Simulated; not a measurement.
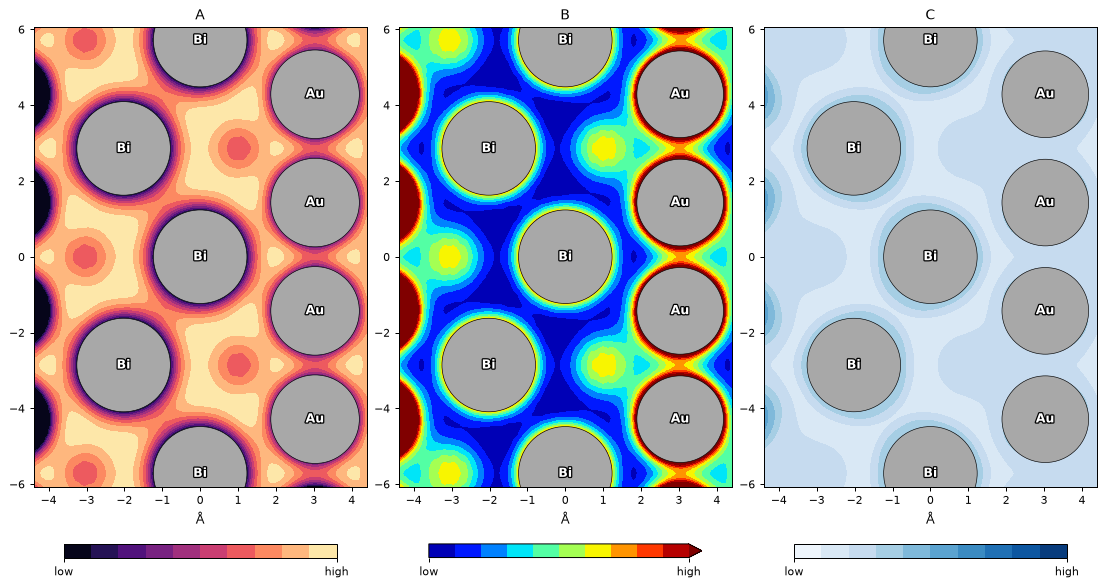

BiAu₂: 3 fields on the (110) plane of the conventional cell, with unlabelled colour scales. Grey discs cover the atomic cores.

Space group Fd-3m; started from the BiAu2 prototype.

The calculation used an electronic-structure code, DFT PBE, spin-orbit coupling, plane waves, PAW.

Question: Match the panels to the quantities (electron localisation function, electrostatic potential energy of an electron and valence pseudo-density).

Answer: Panel A: electrostatic potential energy of an electron (low next to the atoms, rising into the space between them). Panel B: valence pseudo-density. Panel C: electron localisation function. From the grid: Au–Au (2.86 Å): the density is about 0.31 e/Å³ at the midpoint; the ELF is about 0.25 at the midpoint (no shared electron pair shows on this line). Bi–Au (3.35 Å): the density is about 0.14 e/Å³ at the midpoint; the ELF is about 0.15 at the midpoint (no localised pair shows between them).

The PBE single point with spin-orbit coupling behind this (6 atoms in its input) took 23 s (wall time) on 4 threads of Arm Neoverse V2, with a peak memory of 1.3 GiB. The host was shared, so the time is rough. The program was a development build.
